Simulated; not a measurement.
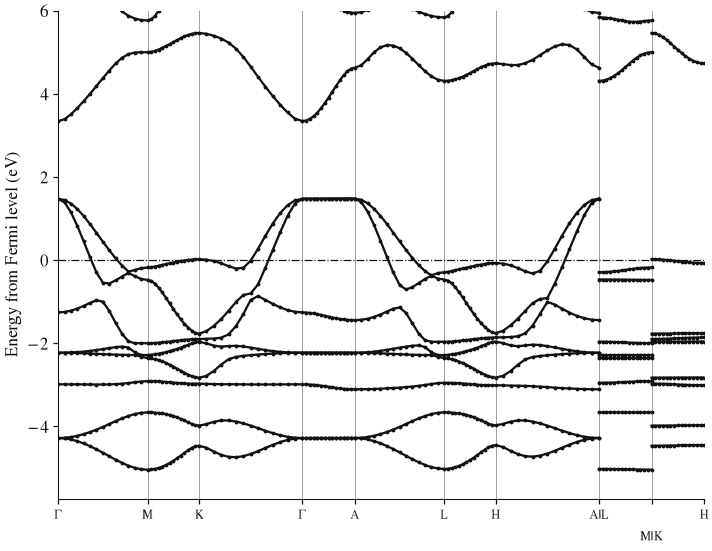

Describe the figure.

Band structure of CuS, space group P3m1, 2 atoms in the cell (a = 3.623 Å, c = 5.320 Å (hexagonal axes)). Method: PBE, built-in PAW, no spin polarisation, no spin-orbit coupling, 9×9×5 k mesh, 420 eV cutoff, Fermi-Dirac smearing of 0.05 eV. Energies are counted from the Fermi level.

A metal: 2 bands cross the Fermi level along this path. At H the nearest levels lie 0.07 eV below and 4.73 eV above the Fermi level.

An odd number of electrons without spin polarisation forces a metal. Most measured crystals of this composition in the Crystallography Open Database have another space group (No. 194).

The PBE band structure behind this (2 atoms in its input) took 6.6 s on 2 threads of Arm Neoverse V1, with a peak memory of 0.37 GiB. The host was shared, so the time is rough. The program was a development build.
